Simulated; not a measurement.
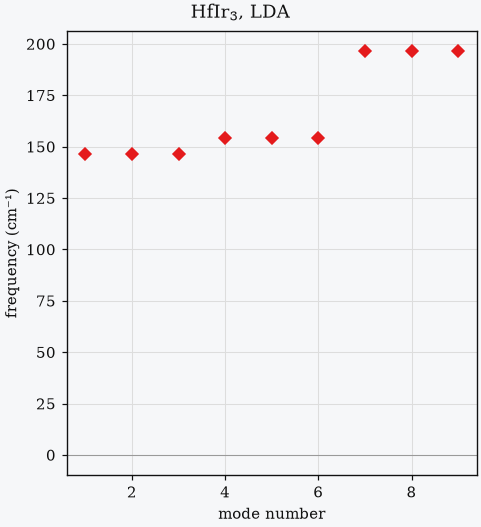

The figure shows the zone-centre optical phonon frequencies (the three acoustic modes are left out) for HfIr₃, space group Pm-3m (No. 221).

Structure:
```
Hf Ir
1.0
     3.86317    0.00000    0.00000
     0.00000    3.86317    0.00000
     0.00000    0.00000    3.86317
Hf Ir
1 3
Direct
  0.00000 0.00000 0.00000
  0.00000 0.50000 0.50000
  0.50000 0.00000 0.50000
  0.50000 0.50000 0.00000
```

Calculation: harmonic phonon frequencies at the zone centre with atoms at rest in the given cell, without the long-range term of polar modes, the three translations left out, imaginary frequencies are negative; plane waves with PAW datasets, Γ-centred k mesh. Level: LDA, no spin polarisation.

- wave cutoff: 420 eV
- k mesh: 12×12×12
- occupations: Fermi–Dirac
- smearing width: 0.15 eV
- pressure: 10 GPa
- phonon method: linear response

Are there unstable modes?

No frequency is imaginary, so the structure is stable to these displacements (zone-boundary modes weren't tested here).

Where does the highest mode lie?

The highest mode lies at 196.3 cm⁻¹.

List the optical modes with their degeneracies.

146.6 (×3), 154.1 (×3), 196.3 (×3) cm⁻¹.

Limits of the calculation: metal sensitive to the k mesh.
